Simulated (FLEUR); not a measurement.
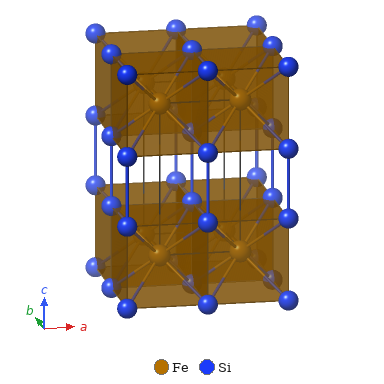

System: FeSi₂, space group P4/mmm (No. 123). The picture shows the conventional cell.

Structure:
```yaml
crystal:
  lattice:
    - [2.68400, 0.00000, 0.00000]
    - [0.00000, 2.68400, 0.00000]
    - [0.00000, 0.00000, 5.12800]
  atoms:
    - { symbol: Fe, position: [0.00000, 0.00000, 0.00000] }
    - { symbol: Si, position: [0.50000, 0.50000, 0.73000] }
    - { symbol: Si, position: [0.50000, 0.50000, 0.27000] }
```

How it was computed, with FLEUR MaX-R8.1 (later development tree): all-electron LAPW DFT, collinear spins; energies at scaled volumes of the given cell, shape and fractions fixed, counted from the fit's minimum, third-order Birch-Murnaghan fit. Level: r2SCAN, collinear spin.

- k mesh: 10×10×5
- occupations: Fermi–Dirac
- smearing width: 0.05 eV
- potentials: all electron
- program settings: basis FLAPW, kmax 5.24 1/bohr

What does the calculation give for the energy against volume? The volume takes the values 11.57, 11.82, 12.31, 12.81, 13.05 Å³/atom.

A third-order Birch–Murnaghan fit gives V0 = 12.26 Å³/atom, B0 = 206 GPa and B′ = 4.4. The energy is 27.12 meV/atom at volume 11.57 Å³/atom and 29.70 meV/atom at 13.05 Å³/atom; the lowest computed point is at volume 12.31 Å³/atom (0.17 meV/atom), and no other minimum shows among the points.

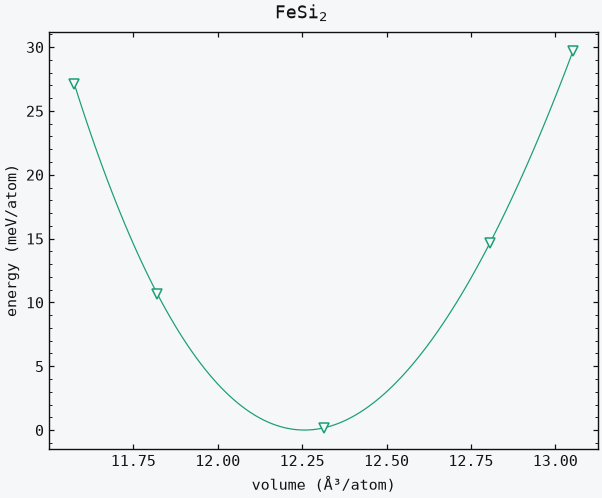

Keep in mind: shape and atomic fractions are frozen while scaling, which makes layered, chain and framework solids too stiff.
